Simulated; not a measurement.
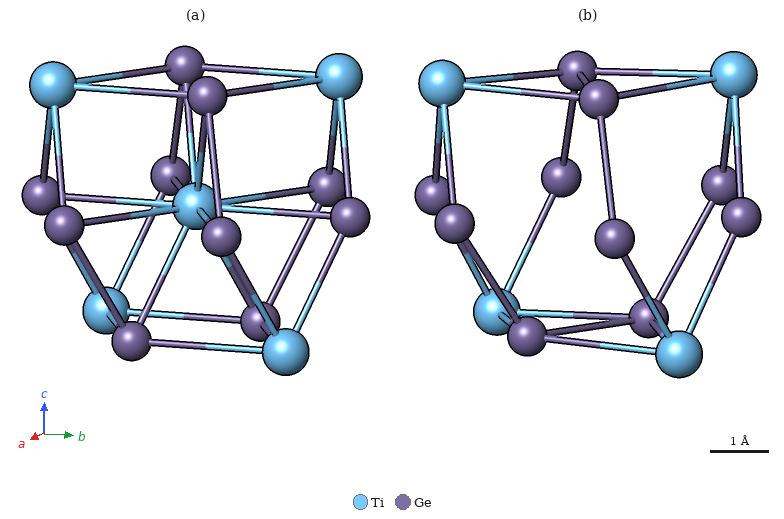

Left: perfect TiGe₂. Right: the same region with one point defect, after relaxing the atoms in a supercell of 24 sites. Style: ball-and-stick. Shown: the atoms within 3.8 Å of one point, slightly off an axis.

The calculation used DFT PBE, scalar-relativistic, plane waves, PAW. Settings: plane-wave cutoff 420 eV; k-point mesh 4 × 4 × 4; occupations gaussian; smearing width 0.1 eV; mesh shifted by (0.5, 0.5, 0.5); no spin polarisation. The cell is small and the k-mesh coarse, so the numbers are rough. The axes drawn are those of the host's conventional cell.

**What kind of defect was made?**

A titanium atom is taken out (a vacancy).

The charge state of the cell is 0.

**How does the lattice respond?**

Around the empty Ti site the host had 10 Ge at 2.64 to 2.93 Å; after relaxation the nearest atoms are 10 Ge at 2.53 to 2.95 Å. Of the host's atoms, a germanium atom moves furthest from its site, by 0.11 Å. Relaxing the atoms from the host's sites lowers the energy by 0.16 eV. At a tolerance of 0.02 Å the relaxed supercell has space group I222.

Wall times, where recorded: PBE single point (24 atoms), 6.1 s on 4 threads of AMD EPYC 9R45 (Zen 5); PBE relaxation (23 atoms), 3.7 min on 4 threads of Arm Neoverse V2. The times give a sense of scale, and aren't a controlled comparison. The machines were shared with other jobs. The program was a development build.
